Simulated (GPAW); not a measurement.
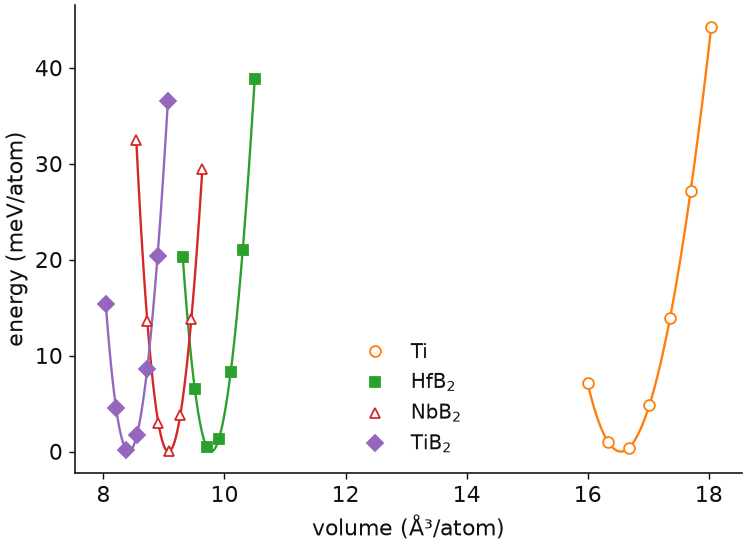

**Figure.** Energy against volume, with one curve for each compound, for HfB₂, NbB₂, Ti and TiB₂ (all in space group P6/mmm (No. 191)).

Settings that differ: Ti: wave cutoff 600 eV, k mesh 7×7×9; HfB2: wave cutoff 800 eV, k mesh 10×10×8; NbB2: wave cutoff 800 eV, k mesh 10×10×8; TiB2: wave cutoff 800 eV, k mesh 10×10×8.

The fitted equilibrium volumes, smallest first, are TiB₂ 8.419, NbB₂ 9.075, HfB₂ 9.781, Ti 16.546 Å³/atom. The fitted bulk moduli, smallest first, are Ti 119.7, HfB₂ 265.1, TiB₂ 266.4, NbB₂ 302.4 GPa.

Method: PAW DFT in plane waves, on a grid or in atomic orbitals, no spin polarisation; energies at scaled volumes of the given cell, shape and fractions fixed, counted from the fit's minimum, third-order Birch-Murnaghan fit (GPAW 26.7.0). Level: PBEsol.

- occupations: Fermi–Dirac
- smearing width: 0.05 eV
- potentials: PAW data sets made by gpaw setup for the functional

Caveats: the atomic fractions, and in a volume scan the shape, are frozen while scaling, which makes layered, chain and framework solids too stiff.

Cost: 4 timed runs behind this (PBEsol equation of state; inputs of 3 atoms) took 3.8 to 7.1 min of wall time each, on one thread of various Arm Neoverse and Intel Xeon processors. The hosts were shared with other jobs.
